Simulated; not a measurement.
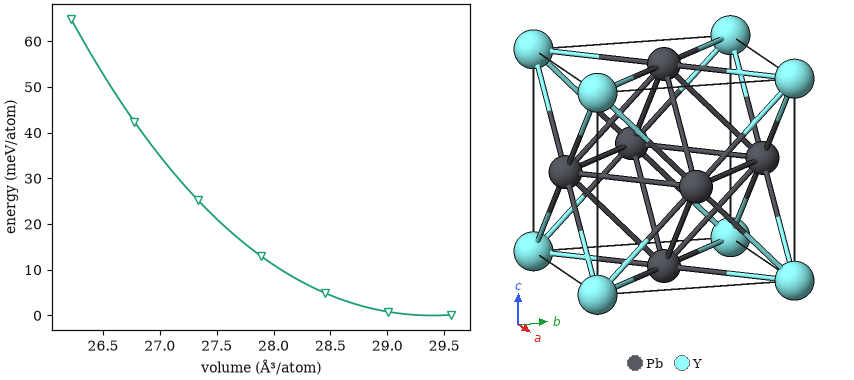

The figure shows the energy against volume for YPb₃, space group Pm-3m (No. 221). The conventional cell is drawn beside the plot.

Structure:
```
Pb Y
1.0
     4.81400    0.00000    0.00000
     0.00000    4.81400    0.00000
     0.00000    0.00000    4.81400
Pb Y
3 1
Direct
  0.50000 0.50000 0.00000
  0.50000 0.00000 0.50000
  0.00000 0.50000 0.50000
  0.00000 0.00000 0.00000
```

How it was computed, with an electronic-structure code: plane-wave DFT, no spin polarisation; energies at scaled volumes of the given cell, shape and fractions fixed, counted from the fit's minimum, third-order Birch-Murnaghan fit. Level: PBE.

k mesh 6×6×6; occupations Fermi–Dirac; smearing width 0.05 eV; potentials built-in PAW; wave cutoff 420 eV; density cutoff 1680 eV.

From this curve and the settings, what does the calculation give for the pressure at the same points?

The pressure falls from 7.30 GPa at volume 26.22 Å³/atom to −0.27 GPa at 29.56 Å³/atom, and changes sign near 29.40 Å³/atom.

```json
{"volume (Å³/atom)": "26.22", "pressure (GPa)": "7.30"}
{"volume (Å³/atom)": "26.77", "pressure (GPa)": "5.67"}
{"volume (Å³/atom)": "27.33", "pressure (GPa)": "4.21"}
{"volume (Å³/atom)": "27.89", "pressure (GPa)": "2.90"}
{"volume (Å³/atom)": "28.45", "pressure (GPa)": "1.72"}
{"volume (Å³/atom)": "29.01", "pressure (GPa)": "0.67"}
{"volume (Å³/atom)": "29.56", "pressure (GPa)": "-0.27"}
```

Keep in mind: spin-orbit coupling left out, heavy elements.

Timing: the PBE equation of state behind this (4 atoms in its input) took 13 s of wall time on 2 threads of AMD EPYC 7B13 (Zen 3). The host was shared, so the time is rough. The program was a development build.
